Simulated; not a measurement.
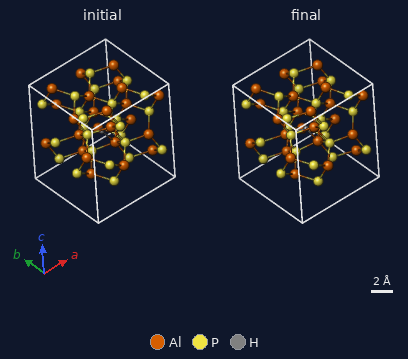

The structure of a defect cell of composition Al24P24H (cell charge −1) before (left) and after (right) a relaxation, at one scale.

Style: ball-and-stick. Shown: the cell of the calculation (origin shifted), from a free direction.

Case: H interstitial, charge -1, atoms relaxed at the host's cell.

Level of theory: DFT PBE, scalar-relativistic, plane waves, PAW. Set-up: plane-wave cutoff 420 eV; k-point mesh 2 × 2 × 2; occupations gaussian; smearing width 0.01 eV; mesh shifted by (0.5, 0.5, 0.5); no spin polarisation; atoms relaxed in a fixed cell; force threshold 0.025 eV/Å; at most 45 steps.

**Describe what moved and what it gained.**

The largest move is that of the H atom, 0.26 Å along [1 1 1]. Largest moves by element: H 0.26 Å, Al 0.23 Å, P 0.11 Å. The cell doesn't change. Some distances before and after: Al–H 2.208 → 2.039 Å, Al–P 2.412 → 2.530 Å, Al–P 2.392 → 2.367 Å, Al–P 2.381 → 2.356 Å. Among the angles between lasting bonds that change: Al–P–Al 104.6° → 91.4°, P–Al–P 107.0° → 100.7°, P–Al–P 107.7° → 101.5°. The energy falls by 0.497 eV per cell of the calculation in 4 geometry steps. The largest force component goes from 1 to 0.01 eV/Å. The run took 42 s on 4 threads of Intel(R) Xeon(R) 6975P-C (Granite Rapids) (shared host), peak memory 1.8 GiB.

Limits of the set-up: the cell is charged, on a uniform background, and energies carry no finite-size correction.
